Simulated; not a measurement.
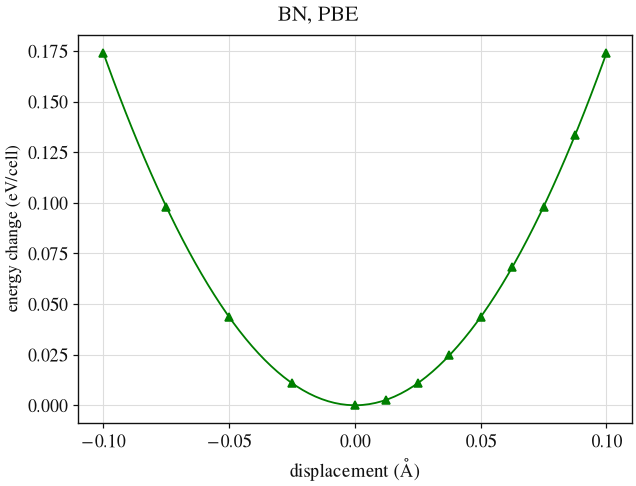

Plotted: energy change against displacement for BN, space group F-43m (No. 216).

Cell as given: a = 3.625 Å, b = 3.625 Å, c = 3.625 Å, α = 90.00°, β = 90.00°, γ = 90.00°; 8 atoms.

Computed with an electronic-structure code: one atom of a crystal moved along a line, all else fixed, by plane-wave density functional theory with PAW datasets, free energies less that of the undisturbed cell; scalar-relativistic. Level: PBE, no spin polarisation.

- wave cutoff: 420 eV
- k mesh: 6×6×6
- occupations: Gaussian
- smearing width: 0.05 eV
- k shift: (0, 0, 0) (mesh steps)
- start: relaxed
- moved atom: 5
- direction: (0, 1, 0) (Cartesian unit vector)

The points at displacement −0.075, −0.025, 0.05 and 0.1 follow from computed ones by symmetry.

Give the values behind the plot as a table.

```csv
displacement (Å),energy change (eV/cell)
-0.1000,0.1740
-0.0750,0.0981
-0.0500,0.0436
-0.0250,0.0109
0.0000,0.0000
0.0125,0.0027
0.0250,0.0109
0.0375,0.0246
0.0500,0.0436
0.0625,0.0681
0.0750,0.0981
0.0875,0.1334
0.1000,0.1740
```

Run times: 9 of the runs behind this (PBE single point; inputs of 8 atoms) took 3.4 to 5.7 s of wall time each (median 5.4 s), on one thread of Arm Neoverse V2. The hosts were shared, and the program was a development build.
